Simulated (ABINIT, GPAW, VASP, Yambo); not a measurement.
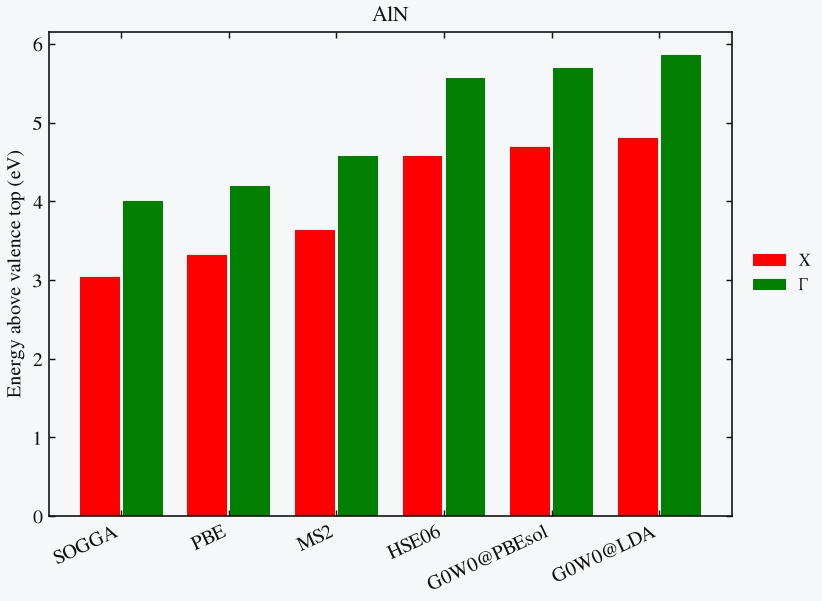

Lowest conduction level at each named k point, counted from the valence-band top at Γ, by several methods on one cell of zincblende AlN, space group F-43m (No. 216), 2 atoms in the primitive cell; cubic a = 4.368 Å. All runs are without spin-orbit coupling and carry no moments. The cell is at 4 GPa in PBE.

How do the methods rank at X?

Answer. From low to high: SOGGA 3.04, PBE 3.32, MS2 3.64, HSE06 4.58, G0W0@PBEsol 4.69, G0W0@LDA 4.80 eV. Too close to rank are HSE06 against G0W0@PBEsol (different programs, potentials, meshes and cutoffs) and G0W0@PBEsol against G0W0@LDA (different programs, potentials, cutoffs and GW settings).

Do the methods agree on which of these conduction levels is lowest?

Answer. Yes: all put it at X.

| method | program | X (eV) | Γ (eV) |
| --- | --- | --- | --- |
| SOGGA | ABINIT | 3.04 | 4.00 |
| PBE | ABINIT | 3.32 | 4.19 |
| MS2 | GPAW | 3.64 | 4.57 |
| HSE06 | VASP | 4.58 | 5.57 |
| G0W0@PBEsol | Yambo | 4.69 | 5.69 |
| G0W0@LDA | VASP | 4.80 | 5.86 |

Settings. SOGGA: JTH PAW PBE v2.0, 10×10×10 k mesh, 680 eV cutoff, Fermi-Dirac smearing of 0.05 eV (ABINIT). PBE: PseudoDojo NC SR PBE v0.5 stringent, 10×10×10 k mesh, 1143 eV cutoff, Fermi-Dirac smearing of 0.05 eV (ABINIT). MS2: GPAW PAW data sets (gpaw-data 1.2.1), 10×10×10 k mesh, 800 eV cutoff, Fermi-Dirac smearing of 0.05 eV (GPAW 26.7.0). HSE06: VASP PAW PBE potentials, release 64 (Al, N), 8×8×8 k mesh, 520 eV cutoff, Gaussian smearing of 0.02 eV (VASP 6.6.1). G0W0@PBEsol: PBEsol, PseudoDojo 0.4.1 SR PBEsol standard, 6×6×6 k mesh, 1143 eV cutoff, fixed occupations (Yambo), G0W0 with frequency dependence of W plasmon pole, bands in the response 124, bands in the self-energy 124, cutoff of the response matrix 12 Ry and cutoff of exchange and Vxc 84 Ry. G0W0@LDA: LDA, VASP PAW LDA potentials, release 64 (Al_GW, N_GW), 6×6×6 k mesh, 500 eV cutoff, Gaussian smearing of 0.01 eV (VASP 6.6.1), G0W0 with GW iterations 1, cutoff of the response function 200 eV, frequency points 50 and empty bands 133.

These are six of the 43 methods that were run on this cell. Runs that lie over 0.07 eV from the median of the programs for their method weren't drawn. The runs come from different programs and meshes, which adds differences of its own. The usual form of AlN is wurtzite. SOGGA, MS2 and HSE06: the PAW data sets were made with another functional. LDA, GGA and most meta-GGA functionals understate gaps. G0W0@PBEsol: the k mesh is thin for GW. G0W0@LDA: bands, screening cutoff and mesh are small and nothing is extrapolated, so the quasiparticle values aren't converged. The GW runs differ in bands or cutoffs. The GW values are at finite bands, cutoffs and mesh, short of the basis limit.

Time and hardware: MS2 band structure in GPAW, 74 s on one thread. The hosts were shared with other jobs.
